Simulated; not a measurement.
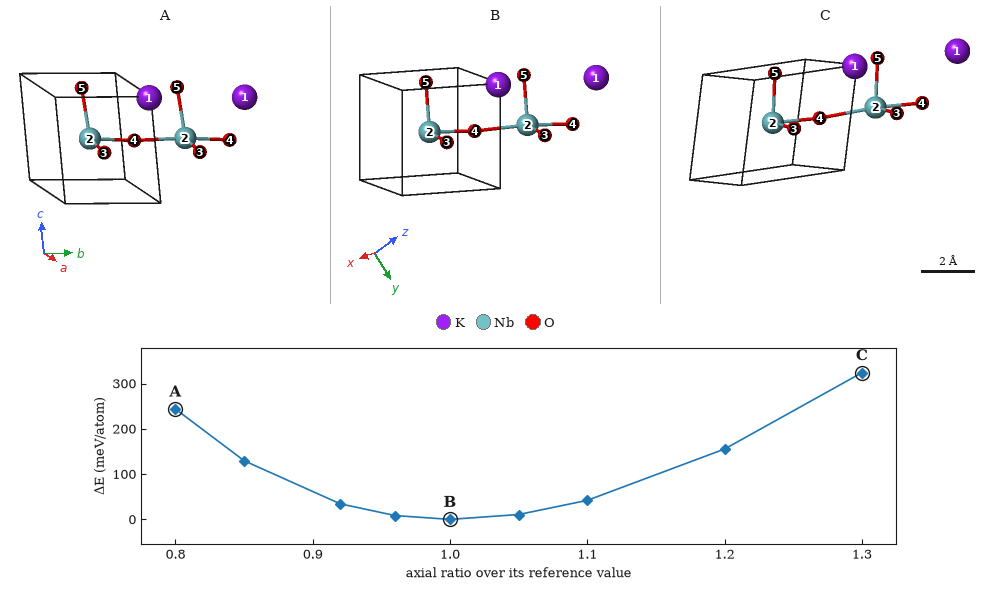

Energy scan for crystalline KNbO3 (R3m), in which the ratio of the cell's length along z to its lengths across, counted as 1 for the reference, is changed at fixed volume (a c/a path), with the atoms kept at their fractional coordinates. x, y and z are the Cartesian axes of the input. The lettered frames are marked on the plot. Style: ball-and-stick. Shown: the cell of the calculation, repeated 1 × 2 × 1 with one cell outlined, slightly off an axis.

The calculation used DFT PBE, scalar-relativistic, plane waves, PAW. Settings: plane-wave cutoff 420 eV; k-point mesh 9 × 9 × 9; occupations gaussian; smearing width 0.05 eV; no spin polarisation. Energies (free energies at the smearing named) are counted from the cell as listed in its source, which wasn't relaxed.

> Read off the main features of the energy profile.

The lowest computed point lies at the relative ratio 1.00 (0 meV/atom). The distortion keeps the space group R3m. At the relative ratio 1.30 the cell of the drawing goes a 4.050 → 4.118 Å, b 4.050 → 4.118 Å, c 4.050 → 4.118 Å, α 89.8° → 79.0°, β 89.8° → 79.0°, γ 89.8° → 79.0°.

Timing: 9 of the runs behind this (PBE single point; inputs of 5 atoms) took 5.8 to 6.6 s of wall time each (median 6.1 s), on one thread (processor not recorded). Launch command: `dft run input.yaml --threads 1 --pin off --max-ram 1228MiB --backend cpu --events-out ev --progress --plain --runs-dir out`. The program was a development build.
